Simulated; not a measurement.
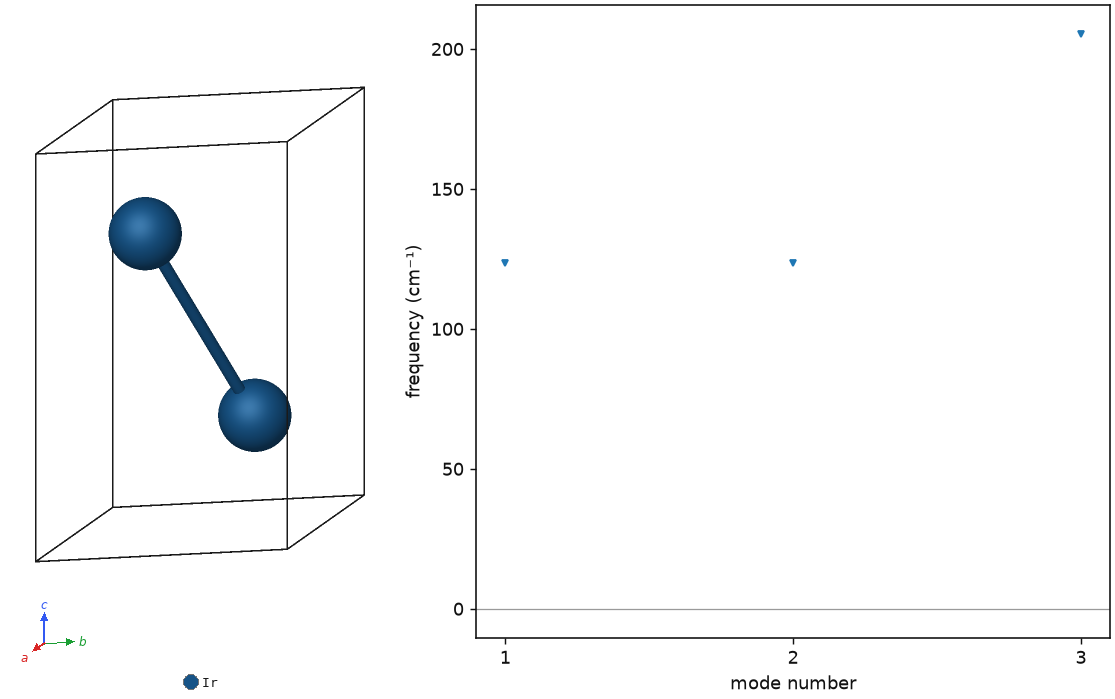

The plot gives the computed zone-centre optical phonon frequencies (the three acoustic modes are left out) for Ir, space group P6_3/mmc (No. 194). The conventional cell is drawn beside the plot.

Structure:
```
CELL_PARAMETERS angstrom
2.71408 0.00000 0.00000
-1.35704 2.35046 0.00000
0.00000 0.00000 4.39910
ATOMIC_POSITIONS crystal
Ir 0.66667 0.33333 0.75000
Ir 0.33333 0.66667 0.25000
```

Calculation: harmonic phonon frequencies at the zone centre with atoms at rest in the given cell, without the long-range term of polar modes, the three translations left out, imaginary frequencies are negative; plane waves with PAW datasets, Γ-centred k mesh. Level: PBEsol, no spin polarisation.

| setting | value |
| --- | --- |
| wave cutoff | 420 eV |
| k mesh | 18×18×10 |
| occupations | Fermi–Dirac |
| smearing width | 0.15 eV |
| pressure | 3 GPa |
| phonon method | linear response |

**Are there unstable modes?**

No frequency is imaginary, so the structure is stable to these displacements (zone-boundary modes weren't tested here).

**Where does the highest mode lie?**

The highest mode lies at 205.4 cm⁻¹.

**List the optical modes with their degeneracies.**

123.5 (×2), 205.4 cm⁻¹.

Caveats: metal sensitive to the k mesh.

Run time: the PBEsol phonon run behind this took 62 s of wall time on one thread of Intel Xeon Platinum 8488C (Sapphire Rapids), with a peak memory of 1.2 GiB. Launch command: `dft run input.yaml --threads 1 --pin off --max-ram 3072MiB --backend cpu --events-out ev --progress --plain --runs-dir out`. The host was shared, and the program was a development build.
